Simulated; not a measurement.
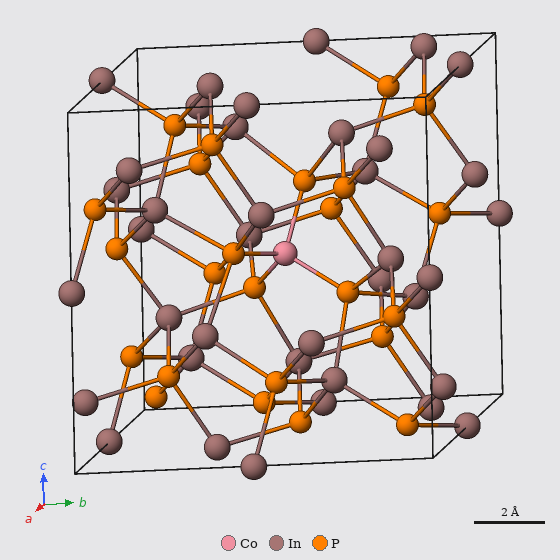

A ball-and-stick rendering, viewed slightly off an axis. The edges of the supercell are marked. The host is InP, in a cell of 48 sites, and the cell carries a charge of +1.

Question: What imperfection does the supercell contain?

Answer: Cobalt on an indium site (a substitutional impurity). It is bonded to four P in a tetrahedral arrangement at about 2.2 Å.

Run with DFT PBE, scalar-relativistic, plane waves, PAW and these settings: a kinetic-energy cutoff of 420 eV, a 2×2×2 k-point grid, Gaussian smearing of 0.01 eV, collinear spins.

Question: Is the defect spin-polarised?

Answer: Yes, 1.0 μB in the cell.

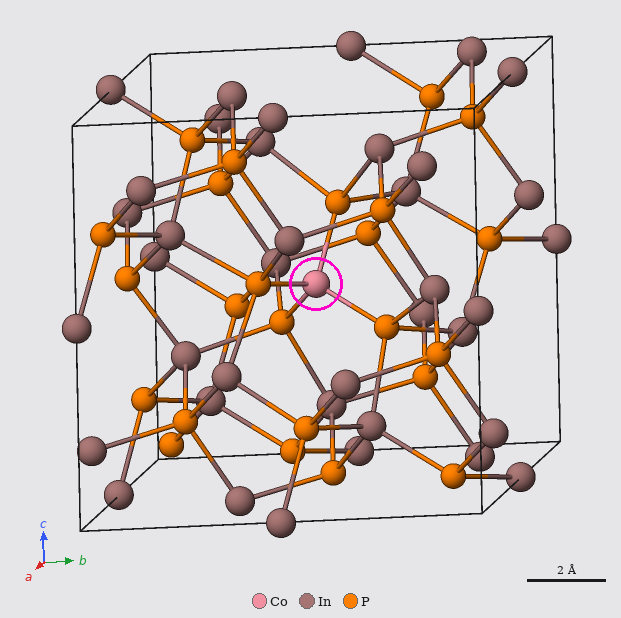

The same cell with a ring at the defect's site.

The atoms were relaxed in the host's cell with DFT PBE, scalar-relativistic, plane waves, PAW.

Timing: a run of the PBE relaxation behind this (48 atoms in its input) took 11 min of wall time on 4 threads of Arm Neoverse V1, with a peak memory of 3.8 GiB. The machine was shared, so the time is rough. The program was a development build.
